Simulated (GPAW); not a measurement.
# TiPd (Pm-3m) in GPAW: reference runs

How does TiPd come out in PBE? The cell is run as given and disturbed.

All numbers are computed with GPAW 26.7.0; they aren't measurements. Logs are shortened: lines on timing, memory, paths and dates and some standing lists are left out, and cuts for length are marked. The log counts tension as positive stress, the text compression.

### Step 1. The structure

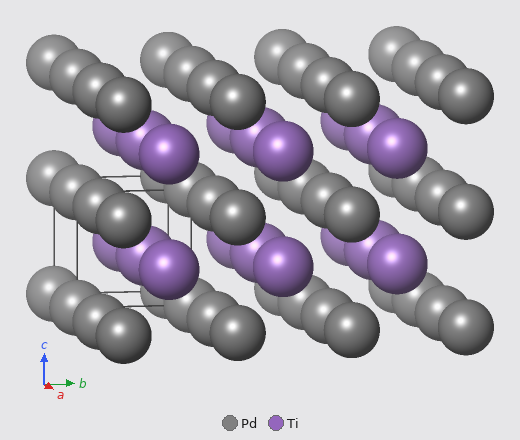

The structure, seen slightly off an axis (palladium grey, titanium purple).

### Step 2. Single point, PBE

File run.py:

```python
from ase import Atoms
from ase.dft.bandgap import bandgap
from ase.io import write
from ase.units import Bohr, GPa
from gpaw import GPAW, PW
from gpaw.elf import elf_from_dft_calculation

atoms = Atoms(['Pd', 'Ti'],
              cell=[[3.18, 0.0, 0.0],
                    [0.0, 3.18, 0.0],
                    [0.0, 0.0, 3.18]],
              scaled_positions=[[0.0, 0.0, 0.0],
                                [0.5, 0.5, 0.5]],
              pbc=True)

calc = GPAW(mode=PW(600),
            xc='PBE',
            kpts={'size': (8, 8, 8), 'gamma': True},
            occupations={'name': 'fermi-dirac', 'width': 0.05},
            nbands=27,
            convergence={'density': 1e-05, 'energy': 1e-05},
            maxiter=150,
            txt='gpaw.txt')
atoms.calc = calc
energy = atoms.get_potential_energy()
forces = atoms.get_forces()
stress = atoms.get_stress()
calc.write('gs.gpw')
write('result.traj', atoms)
print(f'Energy: {energy:.6f} eV')
print('Forces (eV/A):')
print(forces.round(4))
print('Stress (GPa):', (stress / GPa).round(3))
print('Fermi level:', round(calc.get_fermi_level(), 4), 'eV')
print(f'Gap: {bandgap(calc)[0]:.4f} eV, direct: {bandgap(calc, direct=True)[0]:.4f} eV')

# fields on the real-space grid
write('density.cube', atoms, data=calc.get_pseudo_density() * Bohr**3)
write('potential.cube', atoms, data=calc.get_electrostatic_potential())
write('elf.cube', atoms, data=elf_from_dft_calculation(calc).data)
```

Potentials or basis: GPAW PAW data sets (gpaw-data 1.2.1), pw.

Run with:

```bash
> OMP_NUM_THREADS=1 python run.py
```

gpaw.txt:

```text
__  _  _
 | _ |_)|_||  |
 |__||  | ||/\| - 26.7.0

Input parameters:
  mode=PW(ecut=600.0),
  convergence={'density': 1e-05, 'energy': 1e-05},
  kpts=MonkhorstPack(size=(8, 8, 8), gamma=True),
  maxiter=150,
  nbands=27,
  occupations=Occupations(name='fermi-dirac', width=0.05),
  xc=XC(name='PBE')

Diagonalizing LCAO Hamiltonian
Converting LCAO to pw mode
   .-------.
  /|       |
 * |       |
 | |  Ti   |
 | .-------.
 |/       /
 Pd------*

Atoms  # Å, Bohr magnetons
|   | symbol |        x |        y |        z |    initial magnetic moments |
|---|--------|----------|----------|----------|-----------------------------|
| 0 |     Pd | 0.000000 | 0.000000 | 0.000000 | ( 0.0000,  0.0000,  0.0000) |
| 1 |     Ti | 1.590000 | 1.590000 | 1.590000 | ( 0.0000,  0.0000,  0.0000) |

Unit cell  # Å
| periodic |        x |        y |        z |  lengths |    angles |
|----------|----------|----------|----------|----------|-----------|
|      yes | 3.180000 | 0.000000 | 0.000000 | 3.180000 | 90.000000 |
|      yes | 0.000000 | 3.180000 | 0.000000 | 3.180000 | 90.000000 |
|      yes | 0.000000 | 0.000000 | 3.180000 | 3.180000 | 90.000000 |

Number of symmetries: 48
Symmetry operations  # r_c * U_cc + t_c -> r_c
|    | kind |            matrix            |
|----|------|------------------------------|
|  0 |  E   |  1, 0, 0,  0, 1, 0,  0, 0, 1 |
|  1 |  σ   |  1, 0, 0,  0, 1, 0,  0, 0,-1 |
|  2 |  σ   |  1, 0, 0,  0, 0, 1,  0, 1, 0 |
|  3 |  C4  |  1, 0, 0,  0, 0, 1,  0,-1, 0 |
|  4 |  C4  |  1, 0, 0,  0, 0,-1,  0, 1, 0 |
|  5 |  σ   |  1, 0, 0,  0, 0,-1,  0,-1, 0 |
|  6 |  σ   |  1, 0, 0,  0,-1, 0,  0, 0, 1 |
|  7 |  C2  |  1, 0, 0,  0,-1, 0,  0, 0,-1 |
|  8 |  σ   |  0, 1, 0,  1, 0, 0,  0, 0, 1 |
|  9 |  C2  |  0, 1, 0,  1, 0, 0,  0, 0,-1 |
| 10 |  C3  |  0, 1, 0,  0, 0, 1,  1, 0, 0 |
| 11 |  S6  |  0, 1, 0,  0, 0, 1, -1, 0, 0 |
| 12 |  S6  |  0, 1, 0,  0, 0,-1,  1, 0, 0 |
| 13 |  C3  |  0, 1, 0,  0, 0,-1, -1, 0, 0 |
| 14 |  C4  |  0, 1, 0, -1, 0, 0,  0, 0, 1 |
| 15 |  S4  |  0, 1, 0, -1, 0, 0,  0, 0,-1 |
| 16 |  C3  |  0, 0, 1,  1, 0, 0,  0, 1, 0 |
| 17 |  S6  |  0, 0, 1,  1, 0, 0,  0,-1, 0 |
| 18 |  σ   |  0, 0, 1,  0, 1, 0,  1, 0, 0 |
| 19 |  C4  |  0, 0, 1,  0, 1, 0, -1, 0, 0 |
| 20 |  C2  |  0, 0, 1,  0,-1, 0,  1, 0, 0 |
| 21 |  S4  |  0, 0, 1,  0,-1, 0, -1, 0, 0 |
| 22 |  S6  |  0, 0, 1, -1, 0, 0,  0, 1, 0 |
| 23 |  C3  |  0, 0, 1, -1, 0, 0,  0,-1, 0 |
| 24 |  S6  |  0, 0,-1,  1, 0, 0,  0, 1, 0 |
| 25 |  C3  |  0, 0,-1,  1, 0, 0,  0,-1, 0 |
| 26 |  C4  |  0, 0,-1,  0, 1, 0,  1, 0, 0 |
| 27 |  σ   |  0, 0,-1,  0, 1, 0, -1, 0, 0 |
| 28 |  S4  |  0, 0,-1,  0,-1, 0,  1, 0, 0 |
| 29 |  C2  |  0, 0,-1,  0,-1, 0, -1, 0, 0 |
| 30 |  C3  |  0, 0,-1, -1, 0, 0,  0, 1, 0 |
| 31 |  S6  |  0, 0,-1, -1, 0, 0,  0,-1, 0 |
| 32 |  C4  |  0,-1, 0,  1, 0, 0,  0, 0, 1 |
| 33 |  S4  |  0,-1, 0,  1, 0, 0,  0, 0,-1 |
| 34 |  S6  |  0,-1, 0,  0, 0, 1,  1, 0, 0 |
| 35 |  C3  |  0,-1, 0,  0, 0, 1, -1, 0, 0 |
| 36 |  C3  |  0,-1, 0,  0, 0,-1,  1, 0, 0 |
| 37 |  S6  |  0,-1, 0,  0, 0,-1, -1, 0, 0 |
| 38 |  σ   |  0,-1, 0, -1, 0, 0,  0, 0, 1 |
| 39 |  C2  |  0,-1, 0, -1, 0, 0,  0, 0,-1 |
| 40 |  σ   | -1, 0, 0,  0, 1, 0,  0, 0, 1 |
| 41 |  C2  | -1, 0, 0,  0, 1, 0,  0, 0,-1 |
| 42 |  C2  | -1, 0, 0,  0, 0, 1,  0, 1, 0 |
| 43 |  S4  | -1, 0, 0,  0, 0, 1,  0,-1, 0 |
| 44 |  S4  | -1, 0, 0,  0, 0,-1,  0, 1, 0 |
| 45 |  C2  | -1, 0, 0,  0, 0,-1,  0,-1, 0 |
[... 69 lines left out ...]
    |   4d | 10.000 |      -4.047 |    1.228 |
    |    s |        |      23.896 |    1.228 |
    |    d |        |      23.165 |    1.228 |

    Using partial waves for Pd as LCAO basis

  Ti:
    name:    Titanium
    Z:       22.0
    valence: 12
    core:    10
    charge:  0.0  # [|e|]
    compensation charges:
      type: gauss
      rc: 0.38  # [Å]
      lmax: 2
    cutoffs:
      filter: 2.23  # [Å]
      core: 1.02  # [Å]
    projectors
    | kind |    occ | energy [eV] | rcut [Å] |
    |------|--------|-------------|----------|
    |   3s |  2.000 |     -62.623 |    1.270 |
    |   4s |  2.000 |      -4.466 |    1.270 |
    |   3p |  6.000 |     -38.862 |    1.058 |
    |   4p |  0.000 |      -1.466 |    1.058 |
    |   3d |  2.000 |      -4.258 |    1.058 |
    |    d |        |      22.953 |    1.058 |

    Using partial waves for Ti as LCAO basis

Reference energy: -160451.505000  # eV

eigensolver:
  PPCG
  Converge bands: occupied
  niter=2

density mixing:
  MSR1-Mixer
  Pratt-step length: 0.05
  Maximum mixing coefficient: 0.75
  Old densities: 10
  SVD Regularization: 0.005
  Good broyden scale: 1.0
  Trust region scale: 1.0
  Backstep threshold: 4.0
  History deletion threshold: 6.0
  Fourier metric: weight=20.0, sigma=0.015

occupation numbers:
  Fermi-Dirac:
    width: 0.0500  # eV

poisson solver:
  ecut: 4800.0  # eV

xc functional:
  name: PBE with 2 nearest neighbor stencil

convergence criteria:
- Maximum integral of absolute [dens]ity change: 1e-05 electrons / valence electron
- Maximum [total energy] change in last 3 cyles: 1e-05 eV / valence electron
- Maximum integral of absolute [eigenst]ate change: 4e-08 eV^2 / valence electron
maximum number of iterations: 150

SCF iterations
|iter     | |      energy | eigst |  dens |
|---------|-|-------------|-------|-------|
|iter:   1| |  -16.704774 | +0.11 |       |
|iter:   2| |  -12.944275 | -1.49 | -0.65 |
|iter:   3| |  -12.153335 | -2.03 | -1.04 |
|iter:   4| |  -11.570434 | -1.64 | -1.19 |
|iter:   5| |  -11.502031 | -2.51 | -1.62 |
|iter:   6| |  -11.474298 | -3.52 | -1.88 |
|iter:   7| |  -11.471645 | -3.32 | -2.17 |
|iter:   8| |  -11.467006 | -4.18 | -2.28 |
|iter:   9| |  -11.466606 | -4.99 | -2.75 |
|iter:  10| |  -11.466620 | -6.43 | -3.44 |
|iter:  11| |  -11.466641c| -6.88 | -3.79 |
|iter:  12| |  -11.466641c| -7.83c| -5.04c|

Converged in 12 steps
Energy contributions relative to reference atoms: (reference = -160451.505000)

Energy contributions:
  Kinetic:          -0.997526
  Coulomb:          -5.163675
  Zero:             -0.053472
  External:          0.000000
  Xc:               -5.237311
  Entropy:          -0.029313
  Spinorbit:         0.000000
  ----------------------------
  Free energy:     -11.481298
  Extrapolated:    -11.466641

dipole moment: (-9.519385, -9.519385, -9.519385)  # |e|*Ang

Fermi level: 9.571
Eigenvalues  # (at kpt = [0.000, 0.000, 0.000])
| band index |      eig [eV] | occ [0-2] |
|------------|---------------|-----------|
|          0 |       -47.936 |     2.000 |
|        ... |               |           |
|          5 |       -24.100 |     2.000 |
|          6 |       -24.100 |     2.000 |
|          7 |         2.332 |     2.000 |
|          8 |         4.519 |     2.000 |
|          9 |         4.519 |     2.000 |
|         10 |         6.613 |     2.000 |
[... 8 lines left out ...]
|         19 |        17.612 |     0.000 |
|         20 |        17.612 |     0.000 |
|        ... |               |           |
|         26 |        27.394 |     0.000 |

No gap
No difference between direct/indirect transitions

Forces  # eV/Ang
|        x |        y |        z |
|----------|----------|----------|
|  0.00000 |  0.00000 |  0.00000 |  # Pd   0
| -0.00000 | -0.00000 | -0.00000 |  # Ti   1

Stress tensor  # eV/Ang^3
|         x |         y |        z |
|-----------|-----------|----------|
|  0.003618 | -0.000000 | 0.000000 |
| -0.000000 |  0.003618 | 0.000000 |
|  0.000000 |  0.000000 | 0.003618 |

# Writing to gs.gpw (mode='')
```

Run time: 24 s. Hardware: 1 thread of Arm Neoverse V1, shared host; peak memory 0.16 GiB.

Results:

- Free energy: -11.4813 eV
- Pressure: -0.6 GPa
- Band gap on the k mesh: none (metal or under the smearing width)

Levels at points of the mesh, in eV from the Fermi level:
| k point | band 12 | band 13 | band 14 | band 15 | band 16 | band 17 |
| --- | --- | --- | --- | --- | --- | --- |
| (0.00, 0.00, 0.00) | -2.96 | -2.96 | 0.47 | 0.47 | 2.13 | 2.13 |
| (0.50, 0.00, 0.00) | -3.26 | -2.57 | -0.81 | -0.53 | 0.39 | 0.39 |
| (0.50, 0.50, 0.00) | -1.91 | -0.69 | 0.50 | 0.50 | 0.90 | 2.16 |
| (0.50, 0.50, 0.50) | -1.86 | -1.63 | -1.63 | -1.63 | 2.33 | 2.33 |

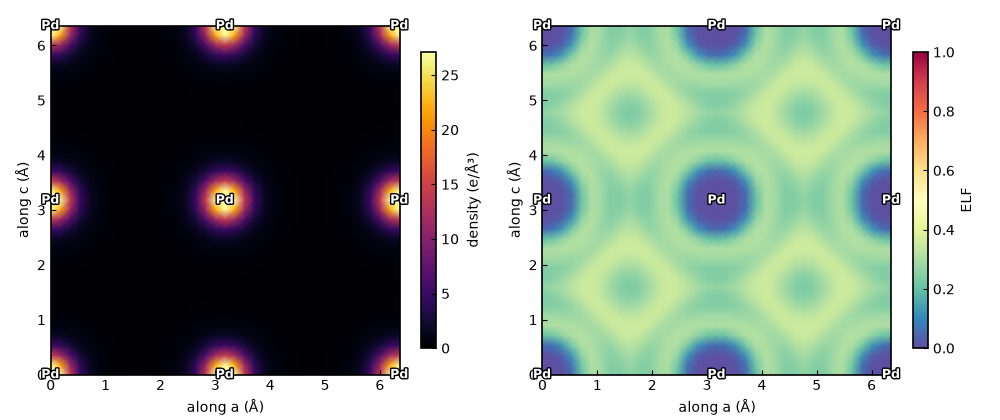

Density (left) and ELF (right) in the ac plane at y = 0.000 (fractional), which holds Pd. Only atoms in the plane are labelled; the density scale stops at 27.11 e/Å³. Both are smooth PAW fields of the valence electrons: close to the nuclei they are not physical.

### Step 3. Single point, PBE (atoms moved at random, drawn with an rms of 0.05 Å)

run.py, as its differences from that of step 2:

```diff
@@ -3,5 +3,4 @@
 from ase.io import write
-from ase.units import Bohr, GPa
+from ase.units import GPa
 from gpaw import GPAW, PW
-from gpaw.elf import elf_from_dft_calculation
 
@@ -11,4 +10,4 @@
                     [0.0, 0.0, 3.18]],
-              scaled_positions=[[0.0, 0.0, 0.0],
-                                [0.5, 0.5, 0.5]],
+              scaled_positions=[[-0.01247, 0.003469, 0.002285],
+                                [0.511277, 0.499844, 0.500919]],
               pbc=True)
@@ -35,6 +34 @@
 print(f'Gap: {bandgap(calc)[0]:.4f} eV, direct: {bandgap(calc, direct=True)[0]:.4f} eV')
-
-# fields on the real-space grid
-write('density.cube', atoms, data=calc.get_pseudo_density() * Bohr**3)
-write('potential.cube', atoms, data=calc.get_electrostatic_potential())
-write('elf.cube', atoms, data=elf_from_dft_calculation(calc).data)
```

Potentials or basis: GPAW PAW data sets (gpaw-data 1.2.1), pw.

Run with:

```bash
> OMP_NUM_THREADS=1 python run.py
```

gpaw.txt:

```text
__  _  _
 | _ |_)|_||  |
 |__||  | ||/\| - 26.7.0

Input parameters:
  mode=PW(ecut=600.0),
  convergence={'density': 1e-05, 'energy': 1e-05},
  kpts=MonkhorstPack(size=(8, 8, 8), gamma=True),
  maxiter=150,
  nbands=27,
  occupations=Occupations(name='fermi-dirac', width=0.05),
  xc=XC(name='PBE')

Diagonalizing LCAO Hamiltonian
Converting LCAO to pw mode
   .-------.
  /|       |
 * |       |
 | |  Ti   |
 | .-------.
 |/       /
 *-------Pd

Atoms  # Å, Bohr magnetons
|   | symbol |         x |        y |        z |    initial magnetic moments |
|---|--------|-----------|----------|----------|-----------------------------|
| 0 |     Pd | -0.039655 | 0.011031 | 0.007266 | ( 0.0000,  0.0000,  0.0000) |
| 1 |     Ti |  1.625861 | 1.589504 | 1.592922 | ( 0.0000,  0.0000,  0.0000) |

Unit cell  # Å
| periodic |        x |        y |        z |  lengths |    angles |
|----------|----------|----------|----------|----------|-----------|
|      yes | 3.180000 | 0.000000 | 0.000000 | 3.180000 | 90.000000 |
[... 158 lines left out ...]
Energy contributions relative to reference atoms: (reference = -160451.505000)

Energy contributions:
  Kinetic:          -0.826692
  Coulomb:          -5.292417
  Zero:             -0.054284
  External:          0.000000
  Xc:               -5.269207
  Entropy:          -0.029463
  Spinorbit:         0.000000
  ----------------------------
  Free energy:     -11.472061
  Extrapolated:    -11.457330

dipole moment: (9.163883, -9.406152, -9.439922)  # |e|*Ang

Fermi level: 9.570
Eigenvalues  # (at kpt = [0.000, 0.000, 0.000])
| band index |      eig [eV] | occ [0-2] |
|------------|---------------|-----------|
|          0 |       -47.928 |     2.000 |
|        ... |               |           |
|          5 |       -24.093 |     2.000 |
|          6 |       -24.092 |     2.000 |
|          7 |         2.334 |     2.000 |
|          8 |         4.505 |     2.000 |
|          9 |         4.525 |     2.000 |
|         10 |         6.595 |     2.000 |
[... 8 lines left out ...]
|         19 |        17.617 |     0.000 |
|         20 |        17.666 |     0.000 |
|        ... |               |           |
|         26 |        27.455 |     0.000 |

No gap
No difference between direct/indirect transitions

Forces  # eV/Ang
|        x |        y |        z |
|----------|----------|----------|
|  0.23910 | -0.03701 | -0.01395 |  # Pd   0
| -0.23945 |  0.03703 |  0.01393 |  # Ti   1

Stress tensor  # eV/Ang^3
|        x |         y |         z |
|----------|-----------|-----------|
| 0.002789 |  0.000211 |  0.000079 |
| 0.000211 |  0.001690 | -0.000012 |
| 0.000079 | -0.000012 |  0.001666 |

# Writing to gs.gpw (mode='')
```

stdout:

```text
Energy: -11.457330 eV
Forces (eV/A):
[[ 0.2391 -0.037  -0.0139]
 [-0.2394  0.037   0.0139]]
Stress (GPa): [ 0.447  0.271  0.267 -0.002  0.013  0.034]
Fermi level: 9.5703 eV
Gap: 0.0000 eV, direct: 0.0000 eV
```

Run time: 2.7 min. Hardware: 1 thread of Arm Neoverse V1, shared host; peak memory 0.32 GiB.

What came out:

```
Free energy            : -11.4721 eV
Pressure               : -0.3 GPa
Largest force          : 0.243 eV/Å
Band gap on the k mesh : none (metal or under the smearing width)
```

Forces on the atoms (eV/Å):
```
Pd   0.239 -0.037 -0.014
Ti  -0.239  0.037  0.014
```

Levels at points of the mesh, in eV from the Fermi level:
| k point | band 11 | band 12 | band 13 | band 14 | band 15 | band 16 | band 17 | band 18 |
| --- | --- | --- | --- | --- | --- | --- | --- | --- |
| (0.00, 0.00, 0.00) | -2.97 | -2.96 | -2.96 | 0.45 | 0.48 | 2.12 | 2.12 | 2.14 |
| (0.00, 0.00, 0.50) | -3.29 | -3.28 | -2.59 | -0.77 | -0.53 | 0.41 | 0.42 | 1.56 |
| (0.00, 0.50, 0.00) | -3.29 | -3.28 | -2.59 | -0.78 | -0.53 | 0.41 | 0.42 | 1.56 |
| (0.00, 0.50, 0.50) | -3.87 | -1.92 | -0.71 | 0.51 | 0.51 | 0.89 | 2.14 | 2.14 |
| (0.50, 0.00, 0.00) | -3.26 | -3.26 | -2.59 | -0.79 | -0.54 | 0.40 | 0.40 | 1.55 |
| (0.50, 0.00, 0.50) | -3.89 | -1.91 | -0.70 | 0.46 | 0.52 | 0.96 | 2.17 | 2.17 |
| (0.50, 0.50, 0.00) | -3.89 | -1.91 | -0.70 | 0.46 | 0.52 | 0.96 | 2.17 | 2.17 |
| (0.50, 0.50, 0.50) | -1.87 | -1.87 | -1.63 | -1.63 | -1.63 | 2.34 | 2.34 | 6.81 |
